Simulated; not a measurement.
**What a change does: single-point calculation on WSi₂**

System: WSi₂ (I4/mmm, 3 atoms in the cell).
Method of run 1: Kohn-Sham DFT of a periodic cell, r2SCAN, built-in PAW, no spin polarisation.

The structure derives from an entry of the Crystallography Open Database. Text and figures count atoms from 1; the logs count them from 0 in places.

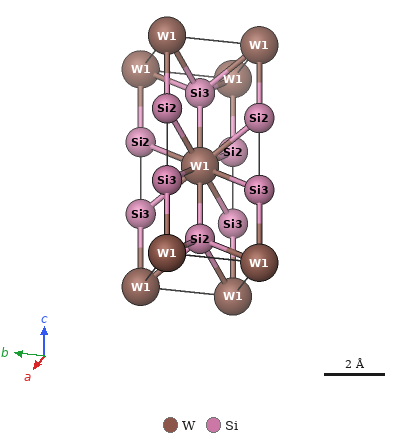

Figure 1. The structure as given in the input (ball-and-stick view of the cell 2 times as large as that of the calculation, set on its symmetry axes, seen at an oblique angle; atoms are numbered from 1 in the order of the input).

### Input file, run 1
```yaml
crystal:
  lattice:
    - [-1.6069, 1.6069, 3.91495]
    - [1.6069, -1.6069, 3.91495]
    - [1.6069, 1.6069, -3.91495]
  atoms:
    - { symbol: W, position: [0.0, 0.0, 0.0] }
    - { symbol: Si, position: [0.6653, 0.6653, 0.0] }
    - { symbol: Si, position: [0.3347, 0.3347, 0.0] }
hamiltonian:
  xc: r2scan
  pseudopotentials: { kind: paw }
kpoints:
  mp_grid: { grid: [12, 12, 12] }
scf:
  occupations: { method: fermi_dirac, width: 0.05 }
output:
  forces: true
  stress: true
  eigenvalues: true
```

Launched with:
```bash
dft run input.yaml --threads 2 --pin off --max-ram 5632MiB --backend cpu --events-out ev --progress --plain --runs-dir out
```

Hardware: 2 threads of AMD EPYC (Zen 3), 189 GiB of memory available, shared host.

### Output, shortened to warnings, some set-up lines, iterations and results (run 1)
```
Basis set: ecut = 500 eV, 1039 PW (Γ), exchange–correlation on 144×144×144 points (64 copies of the dense FFT grid, shifted against one another)
Symmetry: 16 space group operations
k-points: 163 of 1728
Initial density: superposition of atomic densities (neutral atoms: chi_scale 0, normalization atom), corrected by the library's trained network
[...]
SCF iter   1: F=—  HF=-11676.315089 eV  |F-HF|=—  |Δ(HF+E_count)|=         —  Δρ=9.51e-3  dr2=5.52e-2  dr2_τ=8.42e-2  ethr=1.77e-3  ⟨swp⟩=5.9  Hψ=14685  notcnv=0
SCF iter   2: F=—  HF=-11676.375752 eV  |F-HF|=—  |Δ(HF+E_count)|=   6.07e-2  Δρ=7.30e-3  dr2=4.28e-2  dr2_τ=5.32e-3  ethr=2.51e-4  ⟨swp⟩=2.6  Hψ=5656  notcnv=0
SCF iter   3: F=—  HF=-11676.366880 eV  |F-HF|=—  |Δ(HF+E_count)|=   8.87e-3  Δρ=2.97e-3  dr2=1.87e-3  dr2_τ=1.31e-4  ethr=1.94e-4  ⟨swp⟩=2.3  Hψ=3984  notcnv=0
SCF iter   4: F=—  HF=-11676.367740 eV  |F-HF|=—  |Δ(HF+E_count)|=   8.60e-4  Δρ=4.45e-4  dr2=7.47e-5  dr2_τ=2.31e-5  ethr=8.51e-6  ⟨swp⟩=2.6  Hψ=4374  notcnv=0
SCF iter   5: F=—  HF=-11676.367734 eV  |F-HF|=—  |Δ(HF+E_count)|=   6.48e-6  Δρ=1.16e-4  dr2=3.79e-6  dr2_τ=6.26e-7  ethr=3.40e-7  ⟨swp⟩=2.2  Hψ=3618  notcnv=0
SCF iter   6: F=—  HF=-11676.367734 eV  |F-HF|=—  |Δ(HF+E_count)|=   4.50e-7  Δρ=4.32e-5  dr2=6.39e-7  dr2_τ=4.92e-8  ethr=1.72e-8  ⟨swp⟩=2.4  Hψ=4094  notcnv=0
SCF iter   7: F=-11676.367735 eV  HF=-11676.367735 eV  |F-HF|=2.09e-8  |Δ(HF+E_count)|=   4.34e-7  Δρ=8.10e-6  dr2=1.68e-8  dr2_τ=9.87e-10  ethr=4.55e-10  ⟨swp⟩=3.1  Hψ=10059 …
SCF 1 converged in 7 iterations: F = -11676.367735 eV  dr2 = 1.68e-8
SCF converged after 7 iterations
Free energy (F): -11676.367735 eV
Harris-Foulkes:  -11676.367735 eV  (|F-HF|=2.09e-8)
Internal energy: -11676.365704 eV  (E = F + TS)
E sigma→0 (E₀):  -11676.366719 eV
Entropy (-TS):   -0.002031 eV (-0.677 meV/atom)
Fermi energy:    16.717282 eV
--- Per-component energies (eV) ---
  E_band       = -96.446438
  E_kinetic    = 542.216339
  E_local      = -946.803711  (includes V_loc(G=0)·N_el)
  E_nonlocal   = 49.177834
  E_hartree    = 373.381693
  E_xc         = -356.589146
  E_vxc        = -366.855503  (∫ρ·V_xc dr)
  E_paw        = -9632.525226  (= ΣΔE_a)
  E_vpaw       = -138.976142  (= ΣTr[D̂ρ^β])
  E_aug_tail   = -0.000047  (compensation charges beyond the density's cutoff)
  E_vtau       = 18.028747  (kinetic-family band-sum trace: ∫τ·v_τ [+ j·A + Jᵃ·Aᵃ] dr)
  E_ewald      = -1704.482625
  E_core_change = -0.740815  (= ΣΔE_core)
  E_smearing   = -0.002031  (= −TS)
  E_closure    = -0.000000  (closes the sum)
  Σ components = -11676.367735   (vs F -11676.367735, Δ=0.00e0)
--- Forces (eV/Å), atoms counted from 1 ---
  atom   1  W      0.00000000     0.00000000    -0.00000000
  atom   2  Si    -0.00000000    -0.00000000    -0.02039630
  atom   3  Si     0.00000000     0.00000000     0.02039630
  max |Σ_I F_I| component: 2.78e-17 eV/Å
--- Stress (GPa, compression-positive) ---
       -0.822355       0.000000       0.000000
        0.000000      -0.822355       0.000000
        0.000000       0.000000      -1.979970
  P = ⅓ Tr σ = -1.2082 GPa (-12.082 kbar)
```

Run 2 used a changed input.

### The two runs side by side

| quantity | run 1 | run 2 |
| --- | --- | --- |
| outcome | converged | converged |
| free energy per atom (eV) | −3892.1226 | −3833.6316 |
| energy per atom, smearing taken to zero (eV) | −3892.1222 | −3833.6313 |
| gap on the mesh (eV) | 0.00 | 0.00 |
| pressure (GPa) | −1.21 | −1.97 |
| largest force (eV/Å) | 0.020 | 0.022 |
| SCF iterations | 7 | 6 |
| irreducible k-points | 163 | 163 |
| plane waves at Γ | 1039 | 793 |
| wall time (shared host) | 15 s | 7.4 s |

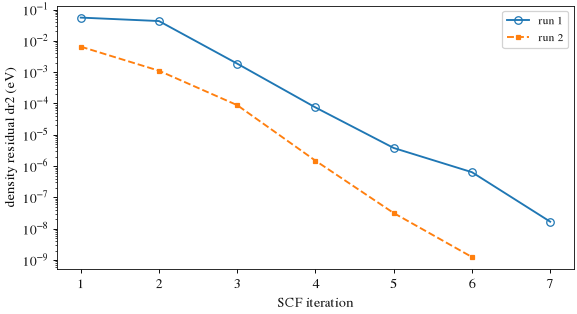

Figure 2. Convergence of the two runs: density residual dr2 against the SCF iteration. Run 1 takes 7 iterations in all, and run 2 takes 6.

What was changed in the input?

The change (lines with − go, lines with + come):
```diff
-  xc: r2scan
+  xc: pbesol
```

The total energies belong to different methods, so their difference says nothing on which is more stable or more accurate. The pressure goes from −1.21 to −1.97 GPa. The functional changes from r2SCAN to PBEsol. The SCF takes 6 iterations against 7. The default cutoff goes from 500 to 420 eV with the change. The plane waves at Γ go from 1039 to 793. On the same kind of shared host run 2 took about 0.48 times as long.

### Output, shortened to warnings, some set-up lines, iterations and results (run 2)
```
Basis set: ecut = 420 eV, 793 PW (Γ), exchange–correlation on 64×64×64 points (8 copies of the dense FFT grid, shifted against one another)
Symmetry: 16 space group operations
k-points: 163 of 1728
Initial density: superposition of atomic densities (neutral atoms: chi_scale 0, normalization atom), corrected by the library's trained network
[...]
SCF iter   1: F=—  HF=-11500.895930 eV  |F-HF|=—  |Δ(HF+E_count)|=         —  Δρ=4.47e-3  dr2=6.53e-3  ethr=1.77e-3  ⟨swp⟩=5.4  Hψ=14291  notcnv=0
SCF iter   2: F=—  HF=-11500.894989 eV  |F-HF|=—  |Δ(HF+E_count)|=   9.41e-4  Δρ=2.33e-3  dr2=1.11e-3  ethr=2.97e-5  ⟨swp⟩=1.0  Hψ=3754  notcnv=0
SCF iter   3: F=—  HF=-11500.894907 eV  |F-HF|=—  |Δ(HF+E_count)|=   8.21e-5  Δρ=6.05e-4  dr2=8.83e-5  ethr=5.05e-6  ⟨swp⟩=1.9  Hψ=3351  notcnv=0
SCF iter   4: F=—  HF=-11500.894888 eV  |F-HF|=—  |Δ(HF+E_count)|=   1.83e-5  Δρ=6.44e-5  dr2=1.49e-6  ethr=4.01e-7  ⟨swp⟩=2.6  Hψ=3607  notcnv=0
SCF iter   5: F=-11500.894888 eV  HF=-11500.894888 eV  |F-HF|=1.09e-8  |Δ(HF+E_count)|=   3.30e-7  Δρ=9.32e-6  dr2=3.17e-8  ethr=6.77e-9  ⟨swp⟩=2.3  Hψ=3489  notcnv=0
SCF iter   6: F=-11500.894888 eV  HF=-11500.894888 eV  |F-HF|=7.84e-10  |Δ(HF+E_count)|=   4.06e-9  Δρ=1.55e-6  dr2=1.25e-9  ethr=1.44e-10  ⟨swp⟩=2.1  Hψ=8339  notcnv=0
SCF 1 converged in 6 iterations: F = -11500.894888 eV  dr2 = 1.25e-9
SCF converged after 6 iterations
Free energy (F): -11500.894888 eV
Harris-Foulkes:  -11500.894888 eV  (|F-HF|=7.84e-10)
Internal energy: -11500.892946 eV  (E = F + TS)
E sigma→0 (E₀):  -11500.893917 eV
Entropy (-TS):   -0.001942 eV (-0.647 meV/atom)
Fermi energy:    16.648449 eV
--- Per-component energies (eV) ---
  E_band       = -82.369630
  E_kinetic    = 541.548073
  E_local      = -950.064151  (includes V_loc(G=0)·N_el)
  E_nonlocal   = 53.464119
  E_hartree    = 372.150381
  E_xc         = -379.531428
  E_vxc        = -338.842929  (∫ρ·V_xc dr)
  E_paw        = -9434.262160  (= ΣΔE_a)
  E_vpaw       = -132.776462  (= ΣTr[D̂ρ^β])
  E_aug_tail   = -0.000069  (compensation charges beyond the density's cutoff)
  E_ewald      = -1704.482625
  E_core_change = 0.284913  (= ΣΔE_core)
  E_smearing   = -0.001942  (= −TS)
  E_closure    = 0.000000  (closes the sum)
  Σ components = -11500.894888   (vs F -11500.894888, Δ=0.00e0)
--- Forces (eV/Å), atoms counted from 1 ---
  atom   1  W      0.00000000     0.00000000     0.00000000
  atom   2  Si     0.00000000     0.00000000     0.02204348
  atom   3  Si     0.00000000    -0.00000000    -0.02204348
  max |Σ_I F_I| component: 2.78e-17 eV/Å
--- Stress (GPa, compression-positive) ---
       -2.166398      -0.000000       0.000000
       -0.000000      -2.166398      -0.000000
       -0.000000       0.000000      -1.570394
  P = ⅓ Tr σ = -1.9677 GPa (-19.677 kbar)
```

For both runs: Spin–orbit coupling is left out, which matters for W.
